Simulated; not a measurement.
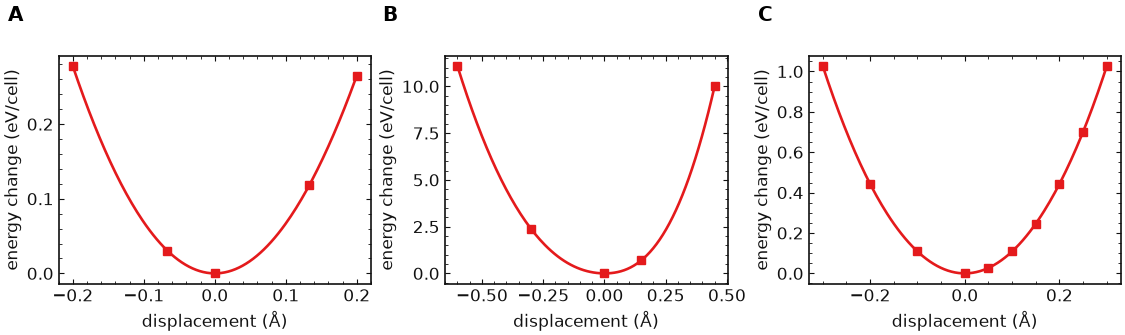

Each panel shows the energy change against displacement for one of these solids: AlN, F-43m (No. 216), 10.4 Å³/atom, direction [0.70711, 0.70711, 0.0], moved atom 1; SiO₂, I-42d (No. 122), 14.9 Å³/atom, direction [0.76683, -0.30111, 0.56683], moved atom 3; ZrO₂, P4_2/nmc (No. 137), 11.3 Å³/atom, direction [0.0, 0.0, 1.0], moved atom 3.

Computed with an electronic-structure code: one atom of a crystal moved along a line, all else fixed, by plane-wave density functional theory with PAW datasets, free energies less that of the undisturbed cell, pressure positive in compression; scalar-relativistic. Level: r2SCAN, no spin polarisation.

Question: Which panel belongs to which solid?

Answer: A is ZrO₂ (energy change from 0.0000 eV/cell to 0.2778 eV/cell); B is SiO₂ (energy change from 0.0 eV/cell to 11.1 eV/cell); C is AlN (energy change from 0.00 eV/cell to 1.03 eV/cell).

For AlN, limits of the calculation: reference crystal is not relaxed.

For SiO₂, limits of the calculation: atoms far too close at some points of the scan.

Time and hardware: 17 of the runs behind this (r2SCAN single point; inputs of 6 to 8 atoms) took 10 to 88 s of wall time each (median 30 s), on 1 to 2 threads of Intel Xeon at 2.5 GHz (Skylake/Cascade Lake) or virtual AMD Turin (Zen 5). The hosts were shared, and the program was a development build.
